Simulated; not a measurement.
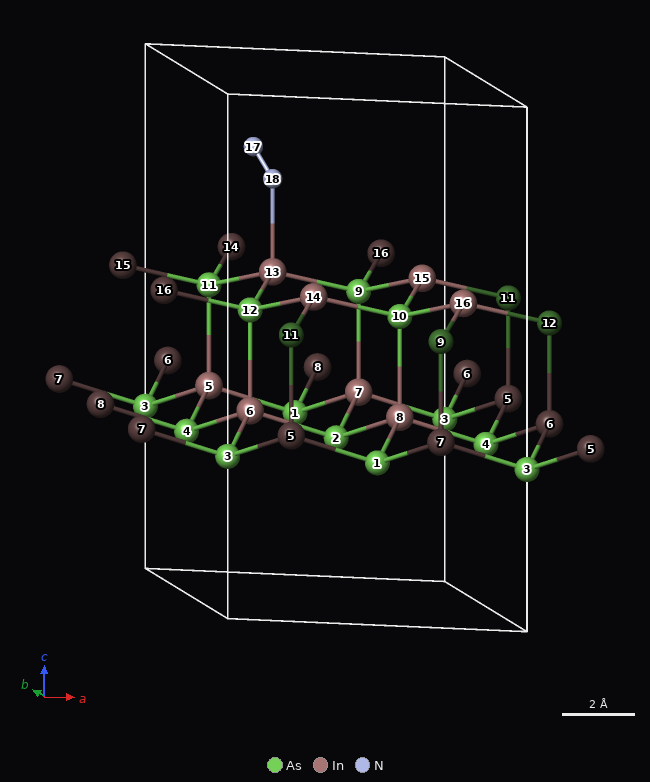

The starting structure (ball-and-stick view of the cell of the calculation, with the vacuum cut short, seen slightly off an axis; neighbours outside the cell are drawn fainter; atoms are numbered from 1 in the order of the input). An atom can appear more than once, as a periodic image.

**Run report: In₄As₄N, geometry relaxation (part 1 of 3)**

In₄As₄N (slab, 18 atoms in the cell), computed with DFT PBE+D3(BJ), scalar-relativistic, plane waves, PAW, no spin polarisation.

The structure derives from an entry of the Crystallography Open Database. The input holds or restrains some coordinates. It belongs to a series of runs on one base structure; here: 1 N2 a cell, tilted, over a top In site. Figures and captions count atoms from 1; the log counts them from 0 in places.

### Input file
```yaml
crystal:
  lattice:
    - [8.6438581907, 0.0, 0.0]
    - [-4.3219290954, 7.4858007799, 0.0]
    - [0.0, 0.0, 23.2369504117]
  atoms:
    - { symbol: As, position: [0.5, 0.0, 0.344279256] }
    - { symbol: As, position: [0.5, 0.5, 0.344279256] }
    - { symbol: As, position: [0.0, 0.0, 0.344279256] }
    - { symbol: As, position: [0.0, 0.5, 0.344279256] }
    - { symbol: In, position: [0.1666666667, 0.8333333333, 0.3822450849] }
    - { symbol: In, position: [0.1666666667, 0.3333333333, 0.3822450849] }
    - { symbol: In, position: [0.6666666667, 0.8333333333, 0.3822450849] }
    - { symbol: In, position: [0.6666666667, 0.3333333333, 0.3822450849] }
    - { symbol: As, position: [0.6666666667, 0.8333333333, 0.5052169817] }
    - { symbol: As, position: [0.6666666667, 0.3333333333, 0.5052169817] }
    - { symbol: As, position: [0.1666666667, 0.8333333333, 0.5052169817] }
    - { symbol: As, position: [0.1666666667, 0.3333333333, 0.5052169817] }
    - { symbol: In, position: [0.3333333333, 0.6666666667, 0.5339764449] }
    - { symbol: In, position: [0.3333333333, 0.1666666667, 0.5339764449] }
    - { symbol: In, position: [0.8333333333, 0.6666666667, 0.5339764449] }
    - { symbol: In, position: [0.8333333333, 0.1666666667, 0.5339764449] }
    - { symbol: "N", position: [0.2816177027, 0.7119356682, 0.6831311291] }
    - { symbol: "N", position: [0.3333333333, 0.6666666667, 0.6475885994] }
basis:
  ecutwfc: 420
kpoints:
  mp_grid: { grid: [3, 3, 1] }
hamiltonian:
  xc: pbe
  dispersion: d3bj
scf:
  occupations: { method: gaussian, width: 0.1 }
output:
  forces: true
  eigenvalues: true
  write_density: true
  write_potential: true
  elf: true
  volumetric_format: npy
relax:
  adjacent_minimum: "off"
  f_tol: 0.04
  max_steps: 100
  constraints: [{ sites: [0, 1, 2, 3, 4, 5, 6, 7] }]
efield:
  axis: 3
  dipole_correction: true
  ramp_width: 0.04
```

Run as:
```bash
dft run input.yaml --threads 4 --pin off --max-ram 10240MiB --backend cpu --events-out ev --progress --plain --runs-dir out
```

### Log
```
Engine: dft, x86_64-unknown-linux-gnu
Pseudopotentials: kind: paw
Pseudopotential: As, paw, valence charge 15, recommended cutoff 420 eV (normal), As.paw
Pseudopotential: In, paw, valence charge 13, recommended cutoff 420 eV (normal), In.paw
Pseudopotential: N, paw, valence charge 5, recommended cutoff 420 eV (normal), N.paw
Functional definition: PBE
  parameter kappa = 0.804
  parameter beta = 0.06672455060314922
  exchange = pbe_x(kappa = kappa, mu = beta*pi^2/3)
  correlation = pbe_c(beta = beta)
Crystal: 18 atoms, lattice volume = 1503.575 Å³
Basis set: ecut = 420 eV, 29423 PW (Γ), exchange–correlation on 120×120×320 points (8 copies of the dense FFT grid, shifted against one another)
Bands: 141, of which v1, the nominal top of the filled ones, is band 117 counted from 1 (116 counted from 0)
Symmetry: 1 space group operations
Space group: P1 (ITA 1), of the structure as read, at distance tolerance 1.1e-4 Å
k-points: 5 of 9 (time reversal used)
Non-local potential: As, projectors of the file, l = 0: 2, l = 1: 2, l = 2: 3, l = 3: 1
Non-local potential: In, projectors of the file, l = 0: 2, l = 1: 2, l = 2: 2, l = 3: 2
Non-local potential: N, projectors of the file, l = 0: 2, l = 1: 2, l = 2: 1
PAW form: soft (Blöchl's): semilocal exchange-correlation on the pseudo side does not see the compensation charge
PAW one-centre angular grid: As, 590 points (default); XC on 64 Gauss nodes
PAW one-centre angular grid: In, 590 points (default); XC on 64 Gauss nodes
PAW one-centre angular grid: N, 110 points (default); XC on 64 Gauss nodes
Initial density: superposition of atomic densities (neutral atoms: chi_scale 0, normalization atom), corrected by the library's trained network
Initial wavefunctions: pseudopotential atomic-orbital guess
Functional: x = pbe(κ = 0.804, μ = 0.2195149727645171), c = pbe(β = 0.06672455060314922)
SCF iter   1: F=—  HF=-84401.928430 eV  |F-HF|=—  |Δ(HF+E_count)|=         —  Δρ=3.48e-3  dr2=2.13e0  ethr=1.77e-3  p=0.353 e·Å  D=4.25e-2 V/Å  ΔV_dip=-0.99 eV  dr2_dipole=8.95e-1  V_vac-E_F(+/−)=4.30/5.29 eV  ⟨swp⟩=6.8  Hψ=2943  notcnv=0  defer=3
efield: sawtooth ramp at fractional position 0.9937 (placed from the atoms, in the widest stretch of the axis that holds none; the zero of the levels goes with the place), width 0.0400; the density the first Hamiltonian is built on has a dipole p = 0.353 e·Å; the dipole correction subtracts the counter field D = 4.25e-2 V/Å, which shifts the + side's vacuum level by -0.99 eV against the − side's; the planar-averaged density in the ramp window peaks in size at 2.7e-6 e/Å³
preconditioner: auto → LDOS  [insulator: Δε(μ)=0.123 eV  Ē_g=12.964 eV  σ=0.100 eV  W_gap=0.60  n_scr=212 (ndim 8)  ℏωp=11.8 eV  f_vac=0.637  D(μ)=2.37/eV (n_scr^D=2)  ε∞_Penn≈1.8  β→1.0]
SCF iter   2: F=—  HF=-84406.466857 eV  |F-HF|=—  |Δ(HF+E_count)|=    4.54e0  Δρ=4.34e-2  dr2=1.68e2  ethr=9.11e-4  p=1.404 e·Å  D=1.69e-1 V/Å  ΔV_dip=-3.93 eV  dr2_dipole=6.17e1  V_vac-E_F(+/−)=2.20/6.13 eV  ⟨swp⟩=3.8  Hψ=1315  notcnv=0  defer=81  recentre
SCF iter   3: F=—  HF=-84401.889092 eV  |F-HF|=—  |Δ(HF+E_count)|=    4.58e0  Δρ=3.27e-3  dr2=1.62e0  ethr=9.11e-4  p=0.393 e·Å  D=4.73e-2 V/Å  ΔV_dip=-1.10 eV  dr2_dipole=6.86e-1  V_vac-E_F(+/−)=4.21/5.31 eV  ⟨swp⟩=3.2  Hψ=1267  notcnv=0  defer=65
SCF iter   4: F=—  HF=-84401.788634 eV  |F-HF|=—  |Δ(HF+E_count)|=   1.00e-1  Δρ=2.67e-3  dr2=9.45e-1  ethr=6.94e-4  p=0.484 e·Å  D=5.83e-2 V/Å  ΔV_dip=-1.35 eV  dr2_dipole=3.93e-1  V_vac-E_F(+/−)=3.98/5.34 eV  ⟨swp⟩=1.0  Hψ=815  notcnv=0  defer=72
SCF iter   5: F=—  HF=-84401.717334 eV  |F-HF|=—  |Δ(HF+E_count)|=   7.13e-2  Δρ=2.19e-3  dr2=4.85e-1  ethr=4.04e-4  p=0.573 e·Å  D=6.89e-2 V/Å  ΔV_dip=-1.60 eV  dr2_dipole=1.92e-1  V_vac-E_F(+/−)=3.75/5.35 eV  ⟨swp⟩=1.2  Hψ=610  notcnv=0  defer=72
SCF iter   6: F=—  HF=-84401.660346 eV  |F-HF|=—  |Δ(HF+E_count)|=   5.70e-2  Δρ=1.75e-3  dr2=1.93e-1  ethr=2.07e-4  p=0.672 e·Å  D=8.09e-2 V/Å  ΔV_dip=-1.88 eV  dr2_dipole=5.70e-2  V_vac-E_F(+/−)=3.48/5.36 eV  ⟨swp⟩=2.8  Hψ=839  notcnv=0  defer=84
SCF iter   7: F=—  HF=-84401.607640 eV  |F-HF|=—  |Δ(HF+E_count)|=   5.27e-2  Δρ=1.18e-3  dr2=4.30e-2  ethr=8.27e-5  p=0.830 e·Å  D=9.99e-2 V/Å  ΔV_dip=-2.32 eV  dr2_dipole=3.23e-3  V_vac-E_F(+/−)=3.03/5.35 eV  ⟨swp⟩=2.8  Hψ=828  notcnv=0  defer=84
SCF iter   8: F=—  HF=-84401.602788 eV  |F-HF|=—  |Δ(HF+E_count)|=   4.85e-3  Δρ=7.78e-4  dr2=1.69e-2  ethr=1.84e-5  p=0.806 e·Å  D=9.69e-2 V/Å  ΔV_dip=-2.25 eV  dr2_dipole=2.27e-3  V_vac-E_F(+/−)=3.08/5.34 eV  ⟨swp⟩=2.6  Hψ=1073  notcnv=0  defer=81
SCF iter   9: F=—  HF=-84401.606277 eV  |F-HF|=—  |Δ(HF+E_count)|=   3.49e-3  Δρ=1.02e-3  dr2=1.06e-1  ethr=7.23e-6  p=0.866 e·Å  D=1.04e-1 V/Å  ΔV_dip=-2.42 eV  dr2_dipole=4.14e-2  V_vac-E_F(+/−)=2.96/5.38 eV  ⟨swp⟩=2.0  Hψ=1047  notcnv=0  defer=81
SCF iter  10: F=—  HF=-84401.600785 eV  |F-HF|=—  |Δ(HF+E_count)|=   5.49e-3  Δρ=2.25e-4  dr2=2.52e-3  ethr=7.23e-6  p=0.824 e·Å  D=9.91e-2 V/Å  ΔV_dip=-2.30 eV  dr2_dipole=6.84e-4  V_vac-E_F(+/−)=3.05/5.35 eV  ⟨swp⟩=2.0  Hψ=856  notcnv=0  defer=81
SCF iter  11: F=—  HF=-84401.601300 eV  |F-HF|=—  |Δ(HF+E_count)|=   5.15e-4  Δρ=3.17e-4  dr2=9.96e-3  ethr=1.08e-6  p=0.847 e·Å  D=1.02e-1 V/Å  ΔV_dip=-2.37 eV  dr2_dipole=3.76e-3  V_vac-E_F(+/−)=2.99/5.36 eV  ⟨swp⟩=2.0  Hψ=1015  notcnv=0  defer=81  recentre
SCF iter  12: F=—  HF=-84401.600635 eV  |F-HF|=—  |Δ(HF+E_count)|=   6.65e-4  Δρ=3.19e-5  dr2=2.56e-5  ethr=1.08e-6  p=0.835 e·Å  D=1.01e-1 V/Å  ΔV_dip=-2.34 eV  dr2_dipole=2.14e-7  V_vac-E_F(+/−)=3.02/5.36 eV  ⟨swp⟩=2.0  Hψ=778  notcnv=0  defer=81
SCF iter  13: F=-84401.600620 eV  HF=-84401.600652 eV  |F-HF|=3.13e-5  |Δ(HF+E_count)|=   1.68e-5  Δρ=1.97e-5  dr2=3.00e-5  ethr=1.09e-8  p=0.835 e·Å  D=1.00e-1 V/Å  ΔV_dip=-2.33 eV  dr2_dipole=1.15e-5  V_vac-E_F(+/−)=3.02/5.36 eV  ⟨swp⟩=23.0  Hψ=7518  notcnv=0
SCF 1 converged in 13 iterations: F = -84401.600620 eV  dr2 = 3.00e-5
  greatest PAW one-centre occupation: 0.999 electrons in one spin orbital (limit 2), on the As atom at site 0 (counted from 0), in its partial waves of l = 2
relax step   1: F+E_penalty+E_count = -84401.60062028 eV  Δ(F+E_penalty+E_count) = +0.000e0 eV  max|allowed force component| = 8.490e-1 eV/Å  Δτ_max = 0.0000 Å  (13 SCF iters, dr2 threshold 4.00e-5 eV, accepted)
Initial density: handed on by an earlier stage of this run
Initial wavefunctions: those handed on with the density
iter 1 solved again at ethr=1.86e-4 eV; its pass at ethr=3.10e-3 eV (dr2=4.36e-1 eV) is discarded
SCF iter   1: F=—  HF=-84401.744966 eV  |F-HF|=—  |Δ(HF+E_count)|=         —  Δρ=1.07e-2  dr2=4.46e-1  ethr=1.86e-4  p=0.835 e·Å  D=1.00e-1 V/Å  ΔV_dip=-2.33 eV  dr2_dipole=9.69e-4  V_vac-E_F(+/−)=3.01/5.35 eV  ⟨swp⟩=1.4  Hψ=2443  notcnv=0  defer=59
efield: sawtooth ramp at fractional position 0.9937 (handed on by an earlier solve), width 0.0400; the density the first Hamiltonian is built on has a dipole p = 0.835 e·Å; the dipole correction subtracts the counter field D = 1.00e-1 V/Å, which shifts the + side's vacuum level by -2.33 eV against the − side's; the planar-averaged density in the ramp window peaks in size at 8.7e-8 e/Å³
preconditioner: auto → LDOS  [insulator: Δε(μ)=0.176 eV  Ē_g=12.759 eV  σ=0.100 eV  W_gap=0.51  n_scr=212 (ndim 8)  ℏωp=11.8 eV  f_vac=0.637  D(μ)=2.85/eV (n_scr^D=4)  ε∞_Penn≈1.9  β→1.0]
SCF iter   2: F=—  HF=-84401.724998 eV  |F-HF|=—  |Δ(HF+E_count)|=   2.00e-2  Δρ=4.24e-3  dr2=2.20e-1  ethr=1.86e-4  p=0.788 e·Å  D=9.49e-2 V/Å  ΔV_dip=-2.21 eV  dr2_dipole=2.11e-3  V_vac-E_F(+/−)=3.13/5.33 eV  ⟨swp⟩=3.0  Hψ=1129  notcnv=0  defer=59
SCF iter   3: F=—  HF=-84401.674049 eV  |F-HF|=—  |Δ(HF+E_count)|=   5.09e-2  Δρ=9.26e-4  dr2=8.83e-3  ethr=9.39e-5  p=0.817 e·Å  D=9.84e-2 V/Å  ΔV_dip=-2.29 eV  dr2_dipole=2.15e-6  V_vac-E_F(+/−)=3.06/5.34 eV  ⟨swp⟩=2.8  Hψ=1054  notcnv=0  defer=59
SCF iter   4: F=—  HF=-84401.674120 eV  |F-HF|=—  |Δ(HF+E_count)|=   7.11e-5  Δρ=1.34e-4  dr2=3.10e-4  ethr=3.77e-6  p=0.815 e·Å  D=9.80e-2 V/Å  ΔV_dip=-2.28 eV  dr2_dipole=3.01e-5  V_vac-E_F(+/−)=3.06/5.34 eV  ⟨swp⟩=2.0  Hψ=1002  notcnv=0  defer=65
SCF iter   5: F=—  HF=-84401.674228 eV  |F-HF|=—  |Δ(HF+E_count)|=   1.07e-4  Δρ=5.77e-5  dr2=1.35e-4  ethr=1.33e-7  p=0.816 e·Å  D=9.82e-2 V/Å  ΔV_dip=-2.28 eV  dr2_dipole=9.39e-6  V_vac-E_F(+/−)=3.06/5.34 eV  ⟨swp⟩=2.0  Hψ=1015  notcnv=0  defer=65
SCF iter   6: F=-84401.674265 eV  HF=-84401.674257 eV  |F-HF|=8.84e-6  |Δ(HF+E_count)|=   2.90e-5  Δρ=3.78e-5  dr2=3.60e-5  ethr=1.93e-8  p=0.817 e·Å  D=9.83e-2 V/Å  ΔV_dip=-2.28 eV  dr2_dipole=7.19e-6  V_vac-E_F(+/−)=3.06/5.34 eV  ⟨swp⟩=17.6  Hψ=6425  notcnv=0
SCF 2 converged in 6 iterations: F = -84401.674265 eV  dr2 = 3.60e-5
  greatest PAW one-centre occupation: 0.999 electrons in one spin orbital (limit 2), on the As atom at site 1 (counted from 0), in its partial waves of l = 2
relax step   2: F+E_penalty+E_count = -84401.67426549 eV  Δ(F+E_penalty+E_count) = -7.365e-2 eV  max|allowed force component| = 5.695e-1 eV/Å  Δτ_max = 0.1941 Å  (6 SCF iters, dr2 threshold 4.50e-5 eV, accepted)
[... from here on the SCF iterations and repeated set-up lines of each step are left out, up to the last step ...]
SCF 3 converged in 6 iterations: F = -84401.680909 eV  dr2 = 1.56e-5
relax step   3: F+E_penalty+E_count = -84401.68090891 eV  Δ(F+E_penalty+E_count) = -6.643e-3 eV  max|allowed force component| = 1.448e0 eV/Å  Δτ_max = 0.1924 Å  (6 SCF iters, dr2 threshold 2.03e-5 eV, accepted)
SCF 4 converged in 6 iterations: F = -84401.698303 eV  dr2 = 5.17e-6
relax step   4: F+E_penalty+E_count = -84401.69830252 eV  Δ(F+E_penalty+E_count) = -1.739e-2 eV  max|allowed force component| = 2.827e-1 eV/Å  Δτ_max = 0.2000 Å  (6 SCF iters, dr2 threshold 1.00e-4 eV, accepted)
SCF 5 converged in 5 iterations: F = -84401.702364 eV  dr2 = 4.04e-6
relax step   5: F+E_penalty+E_count = -84401.70236354 eV  Δ(F+E_penalty+E_count) = -4.061e-3 eV  max|allowed force component| = 3.881e-2 eV/Å  Δτ_max = 0.0470 Å  (5 SCF iters, dr2 threshold 5.00e-6 eV, accepted)
SCF 6 converged in 6 iterations: F = -84401.702366 eV  dr2 = 5.38e-10
relax step   6: F+E_penalty+E_count = -84401.70236568 eV  Δ(F+E_penalty+E_count) = -2.139e-6 eV  max|allowed force component| = 3.985e-2 eV/Å  Δτ_max = 0.0000 Å  (6 SCF iters, accepted)
SCF 7 converged in 9 iterations: F = -84401.702481 eV  dr2 = 4.52e-9
relax step   7: F+E_penalty+E_count = -84401.70248061 eV  Δ(F+E_penalty+E_count) = -1.149e-4 eV  max|allowed force component| = 3.038e-1 eV/Å  Δτ_max = 0.1022 Å  (9 SCF iters, accepted)
SCF 8 converged in 4 iterations: F = -84401.703523 eV  dr2 = 2.34e-5
relax step   8: F+E_penalty+E_count = -84401.70352295 eV  Δ(F+E_penalty+E_count) = -1.042e-3 eV  max|allowed force component| = 1.335e-2 eV/Å  Δτ_max = 0.0390 Å  (4 SCF iters, dr2 threshold 9.23e-5 eV, accepted)
SCF 9 converged in 6 iterations: F = -84401.703539 eV  dr2 = 1.40e-9
relax step   9: F+E_penalty+E_count = -84401.70353869 eV  Δ(F+E_penalty+E_count) = -1.574e-5 eV  max|allowed force component| = 1.538e-2 eV/Å  Δτ_max = 0.0000 Å  (6 SCF iters, accepted)
SCF 10 converged in 6 iterations: F = -84401.703839 eV  dr2 = 9.21e-8
relax step  10: F+E_penalty+E_count = -84401.70383948 eV  Δ(F+E_penalty+E_count) = -3.008e-4 eV  max|allowed force component| = 4.600e-2 eV/Å  Δτ_max = 0.0576 Å  (6 SCF iters, accepted)
SCF 11 converged in 7 iterations: F = -84401.704106 eV  dr2 = 1.58e-6
relax step  11: F+E_penalty+E_count = -84401.70410586 eV  Δ(F+E_penalty+E_count) = -2.664e-4 eV  max|allowed force component| = 3.056e-1 eV/Å  Δτ_max = 0.1949 Å  (7 SCF iters, dr2 threshold 2.12e-6 eV, accepted)
SCF 12 converged in 5 iterations: F = -84401.705048 eV  dr2 = 3.82e-6
relax step  12: F+E_penalty+E_count = -84401.70504755 eV  Δ(F+E_penalty+E_count) = -9.417e-4 eV  max|allowed force component| = 1.305e-1 eV/Å  Δτ_max = 0.0598 Å  (5 SCF iters, dr2 threshold 9.34e-5 eV, accepted)
SCF 13 converged in 7 iterations: F = -84401.705849 eV  dr2 = 2.63e-6
relax step  13: F+E_penalty+E_count = -84401.70584861 eV  Δ(F+E_penalty+E_count) = -8.011e-4 eV  max|allowed force component| = 1.594e-1 eV/Å  Δτ_max = 0.1961 Å  (7 SCF iters, dr2 threshold 3.11e-6 eV, accepted)
SCF 14 converged in 10 iterations: F = -84401.706470 eV  dr2 = 8.01e-10
relax step  14: F+E_penalty+E_count = -84401.70647011 eV  Δ(F+E_penalty+E_count) = -6.215e-4 eV  max|allowed force component| = 1.376e-1 eV/Å  Δτ_max = 0.1424 Å  (10 SCF iters, dr2 threshold 4.64e-6 eV, accepted)
SCF 15 converged in 6 iterations: F = -84401.707352 eV  dr2 = 1.21e-5
relax step  15: F+E_penalty+E_count = -84401.70735210 eV  Δ(F+E_penalty+E_count) = -8.820e-4 eV  max|allowed force component| = 3.780e-2 eV/Å  Δτ_max = 0.1684 Å  (6 SCF iters, dr2 threshold 1.41e-5 eV, accepted)
SCF 16 converged in 7 iterations: F = -84401.707358 eV  dr2 = 9.74e-11
relax step  16: F+E_penalty+E_count = -84401.70735798 eV  Δ(F+E_penalty+E_count) = -5.882e-6 eV  max|allowed force component| = 3.944e-2 eV/Å  Δτ_max = 0.0000 Å  (7 SCF iters, accepted)
SCF 17 converged in 9 iterations: F = -84401.706961 eV  dr2 = 3.71e-8
relax step  17: F+E_penalty+E_count = -84401.70696148 eV  Δ(F+E_penalty+E_count) = +3.965e-4 eV  max|allowed force component| = 4.725e-1 eV/Å  Δτ_max = 0.1950 Å  (9 SCF iters, rejected (line search))
```

The PBE+D3(BJ) relaxation behind this (18 atoms in its input) took 6.2 min on 4 threads of Intel Xeon 6975P-C (Granite Rapids), with a peak memory of 4.2 GiB. The host was shared with other jobs. The program was a development build.
